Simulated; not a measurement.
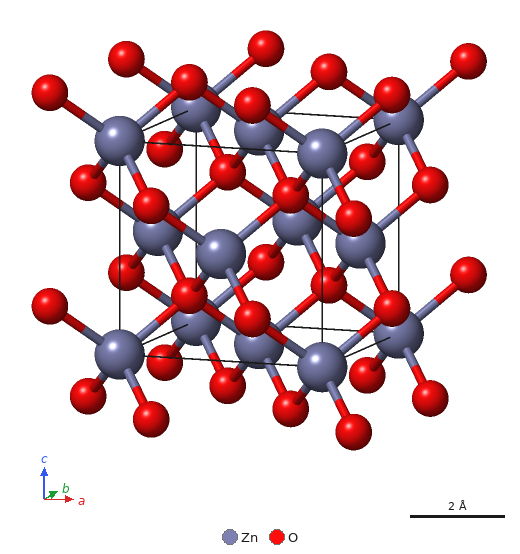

The starting point is a symmetric starting cell of ZnO. A ball-and-stick model of the conventional cell (4 times the calculation's cell), seen slightly off an axis. Lengths and directions refer to the drawn axes.

These are results of DFT PBE, scalar-relativistic, plane waves, PAW, not measurements. Set-up: plane-wave cutoff 420 eV; k-point mesh 10 × 10 × 10; occupations gaussian; smearing width 0.02 eV; no spin polarisation.

Now this is done to it. All lengths are scaled by +0.6 % (volume +1.7 %), the atoms keeping their fractional coordinates. No relaxation follows. The starting cell wasn't computed here and needn't be at equilibrium, so the pressure needn't be due to the change alone.

Input file:
```yaml
crystal:
  lattice:
    - [0.0, 2.327576925, 2.327576925]
    - [2.327576925, 0.0, 2.327576925]
    - [2.327576925, 2.327576925, 0.0]
  atoms:
    - { symbol: Zn, position: [0.0, 0.0, 0.0] }
    - { symbol: O, position: [0.75, 0.75, 0.75] }
basis:
  ecutwfc: 420
kpoints:
  mp_grid: { grid: [10, 10, 10] }
hamiltonian:
  xc: pbe
scf:
  occupations: { method: gaussian, width: 0.02 }
output:
  forces: true
  stress: true
  eigenvalues: true
```

### What is the effect?

The pressure is −2.9 GPa (not all of it need come from the change, since the unchanged cell can be under pressure at this level too). All forces vanish by symmetry. Among the bonded contacts that change: O–Zn 2.004 → 2.016 Å. The space group stays F-43m (No. 216).

The PBE single point behind this (2 atoms in its input) took 2 s of wall time on one thread (processor not recorded). The program was a development build.
